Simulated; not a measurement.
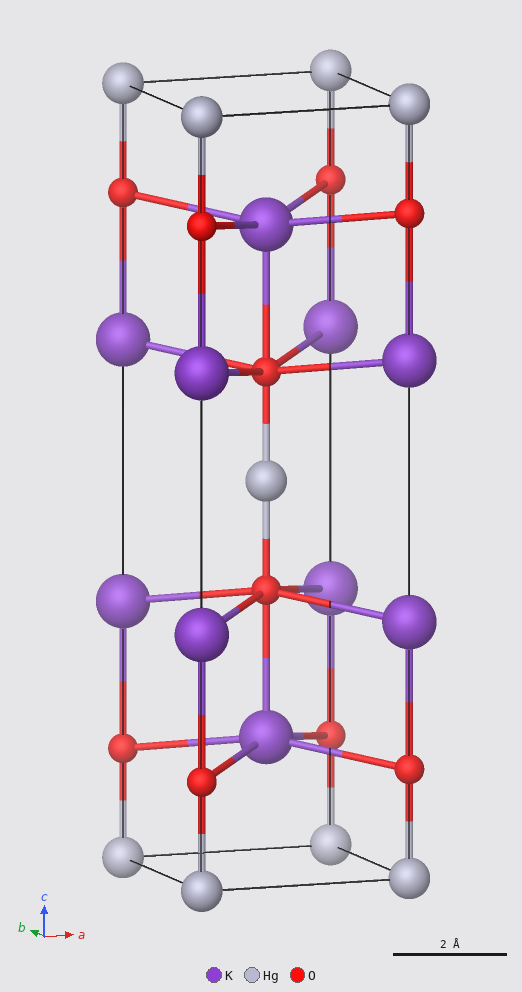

This ball-and-stick model is shown slightly off an axis. The wireframe shows the conventional unit cell. Cell: a = 3.95 Å, b = 3.95 Å, c = 13.97 Å, α = 90.00°, β = 90.00°, γ = 90.00°.

Where the cell comes from: a structure as deposited in the Crystallography Open Database, scaled to 102.0 % of the listed volume. No relaxation was applied. A calculation with the program used it as input.

### Caption:

The material is K₂HgO₂. The atoms follow space group I4/mmm (No. 139); the Bravais lattice is body-centred tetragonal. One cell contains 4 K, 2 Hg, 4 O, 10 atoms in all. K bonds to five O in a distorted square pyramidal arrangement at about 2.7 to 2.8 Å. The Hg atoms are each bonded to two O in a linear arrangement at about 2.0 Å. O is coordinated by five K and one Hg in a distorted octahedral arrangement (about 2.7 to 2.8 Å to K, 2.0 Å to Hg). With all bonds counted the structure is a three-dimensional framework. Leaving out the bonds to K, what remains is separate HgO2 groups.

Computed with DFT, PAW plane waves, PBEsol. Settings: a kinetic-energy cutoff of 420 eV, k-points about 0.24 Å⁻¹ apart, cold smearing of 0.015 eV, no spin polarisation.

### What does the calculation say: metal or gapped?

A semiconductor at this level, with a gap of 2.22 eV on the k-mesh.

### List the Bader charges.

K +0.81 e; Hg +0.59 e; O -1.11 e.

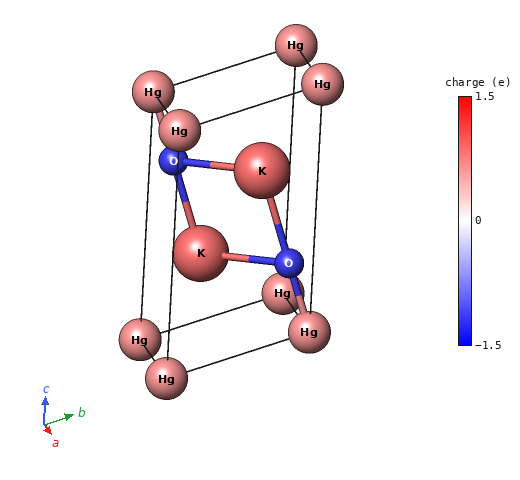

The atoms coloured by those charges. The run's cell of 5 atoms is drawn, so axes and origin can differ from the first picture.

### Are forces and stress small enough to call this relaxed?

No. The largest force is 0.08 eV/Å, on O. The pressure is -1.3 GPa, so the cell would contract.

Timing: the run behind this (5 atoms in its input) took 41 s of wall time on one thread (processor not recorded). The program was a development build.
